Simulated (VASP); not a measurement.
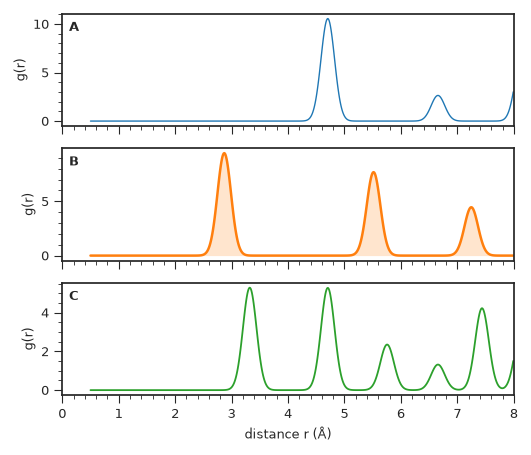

Calculated partial radial distribution functions of Sb2Au, each distance broadened by a Gaussian of σ = 0.12 Å. It is based on an entry of the Crystallography Open Database, as set up for an electronic-structure calculation.

```xyz
12
Lattice="6.6560 0.0000 0.0000 0.0000 6.6560 0.0000 0.0000 0.0000 6.6560" Properties=species:S:1:pos:R:3 pbc="T T T"
Au    0.0000    0.0000    0.0000
Sb    1.6640    1.6640    4.9920
Sb    1.6640    4.9920    4.9920
Au    0.0000    3.3280    3.3280
Sb    1.6640    4.9920    1.6640
Sb    1.6640    1.6640    1.6640
Au    3.3280    0.0000    3.3280
Sb    4.9920    1.6640    1.6640
Sb    4.9920    4.9920    1.6640
Au    3.3280    3.3280    0.0000
Sb    4.9920    4.9920    4.9920
Sb    4.9920    1.6640    4.9920
```

### The panels are unlabelled. Name the pair for each.

panel A is Au–Au (first distance 4.71 Å); panel B is Au–Sb (first distance 2.88 Å); panel C is Sb–Sb (first distance 3.33 Å).

### Tabulate the first and second shells, merging distances less than 0.12 Å apart and averaging over sites.

```
 pair  first shell (Å)  neighbours in it  second shell (Å)  neighbours in the second
Au–Au             4.71      12 Au per Au              6.66                         6
Au–Sb             2.88       8 Sb per Au              5.52                        24
Sb–Sb             3.33       6 Sb per Sb              4.71                        12
```

Cost: the PBE single point behind this (3 atoms in its input) took 32 s (wall time) on one MPI rank of Intel Xeon Platinum 8488C (Sapphire Rapids). Launch command: `mpirun -np 1 vasp_std > vasp.out`. The host was shared with other jobs, which can slow a run.
